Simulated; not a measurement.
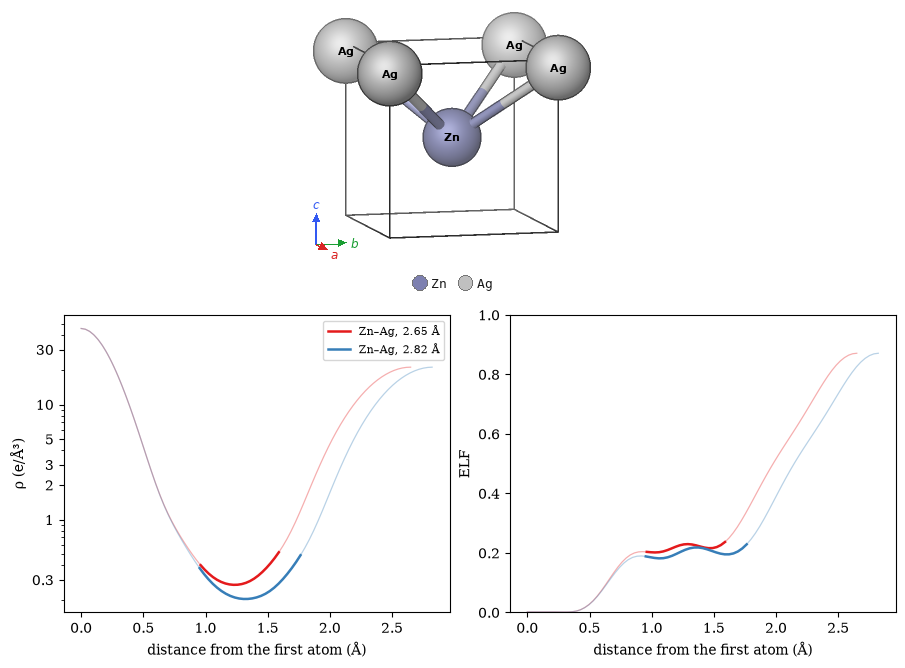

Figure 1: ZnAg. Valence charge density (pseudo) and ELF along straight lines between neighbouring atoms. Thin, pale parts lie inside the atomic spheres. The structure is drawn too.

Space group P4mm; changed on purpose from its base cell (atom 2 (Ag) moved by (+0.000, -0.150) A along [1 1 0] and z); not relaxed (largest force 0.5 eV/Å); computed pressure about −3 GPa in this cell; computed without spin polarisation.

Level of theory: DFT PBEsol, scalar-relativistic, plane waves, PAW.

The density is the valence pseudo-density of a PAW calculation; it isn't the true density close to the nuclei.

**Compare the contacts.**

Zn–Ag (2.65 Å): the density is about 0.28 e/Å³ at the midpoint; the ELF is about 0.25 at the midpoint: no shared electron pair shows on this line.
Zn–Ag (2.82 Å): ρ is about 0.21 e/Å³ halfway; the ELF is about 0.20 at the midpoint: no shared electron pair shows on this line.

The PBEsol single point behind this (2 atoms in its input) needed 38 s on one thread of Arm Neoverse V1, with a peak memory of 0.51 GiB. The host was shared, and the program was a development build.
